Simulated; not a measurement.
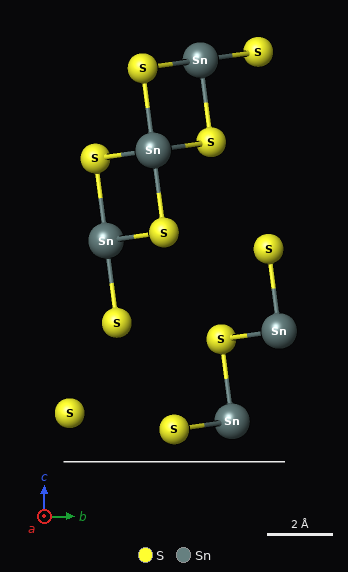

A slab of composition SnS₂ (cut from the P-3m1 phase), before the relaxation. The picture is a ball-and-stick view of the 2 × 1 repeat of the cell, outlined in the plane, without the vacuum (origin shifted), seen along the a axis.

Case: (1 0 1) slab, atoms relaxed. The slab is the (1 0 1) face of SnS2.

Computed with DFT PBEsol, scalar-relativistic, plane waves, PAW.

Input
```yaml
crystal:
  lattice:
    - [3.651314303, 0.0, 0.0]
    - [-1.8256571515, 6.8344400096, 0.0]
    - [0.0, 0.0, 26.7183670518]
  atoms:
    - { symbol: S, position: [0.9757702214, 0.9515404429, 0.2807057776] }
    - { symbol: Sn, position: [0.6070345119, 0.2140690238, 0.2901581352] }
    - { symbol: S, position: [0.2382988024, 0.4765976047, 0.2996104928] }
    - { symbol: S, position: [0.5828047333, 0.1656094667, 0.38562671] }
    - { symbol: Sn, position: [0.2140690238, 0.4281380476, 0.3950790676] }
    - { symbol: S, position: [0.8453333143, 0.6906666285, 0.4045314252] }
    - { symbol: S, position: [0.1898392452, 0.3796784905, 0.4905476424] }
    - { symbol: Sn, position: [0.8211035357, 0.6422070714, 0.5] }
    - { symbol: S, position: [0.4523678262, 0.9047356523, 0.5094523576] }
    - { symbol: S, position: [0.7968737572, 0.5937475143, 0.5954685748] }
    - { symbol: Sn, position: [0.4281380476, 0.8562760952, 0.6049209324] }
    - { symbol: S, position: [0.0594023381, 0.1188046761, 0.61437329] }
    - { symbol: S, position: [0.4039082691, 0.8078165381, 0.7003895072] }
    - { symbol: Sn, position: [0.0351725595, 0.070345119, 0.7098418648] }
    - { symbol: S, position: [0.66643685, 0.3328736999, 0.7192942224] }
basis:
  ecutwfc: 420
kpoints:
  mp_grid: { grid: [8, 4, 1] }
hamiltonian:
  xc: pbesol
scf:
  occupations: { method: gaussian, width: 0.05 }
output:
  forces: true
  eigenvalues: true
relax:
  adjacent_minimum: "off"
  f_tol: 0.02
  max_steps: 60
efield:
  axis: 3
  dipole_correction: true
  ramp_width: 0.04
```

Run as
```bash
dft run input.yaml --threads 2 --pin off --max-ram 5120MiB --backend cpu --events-out ev --progress --plain --runs-dir out
```

> Where does the relaxation end?

Over 7 geometry steps the energy falls by 0.817 eV per cell of the calculation. The largest force component goes from 1.8 to 0.0054 eV/Å. The largest moves, 0.44 Å, are those of S1 and S15. S1 goes at 22° to the normal (−c side). By element the largest moves are S 0.44 Å, Sn 0.27 Å. The lattice vectors keep their values. Near-neighbour distances that change, for instance: S1–Sn2 2.572 → 2.456 Å, S12–Sn14 2.572 → 2.500 Å, S13–Sn14 2.572 → 2.628 Å, S4–Sn5 2.572 → 2.595 Å. Bond angles that change, for instance: S1–Sn2–S3 180.0° → 160.8°, S1–Sn2–S4 90.4° → 107.1°, S1–Sn2–S1 90.4° → 96.0°.

After the run, drawn alike:

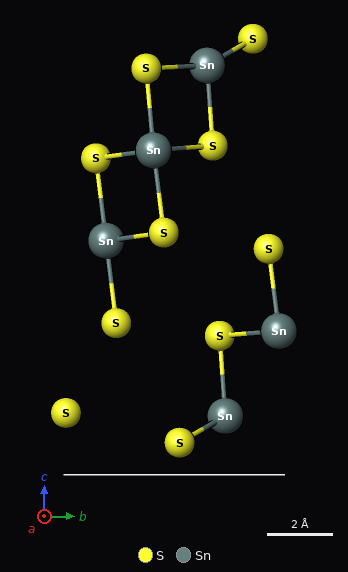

Cost: the PBEsol relaxation behind this (15 atoms in its input) needed 2.2 min of wall time on 2 threads of AMD EPYC 9R45 (Zen 5), with a peak memory of 1.4 GiB. The host was shared, so the time is rough. The program was a development build.
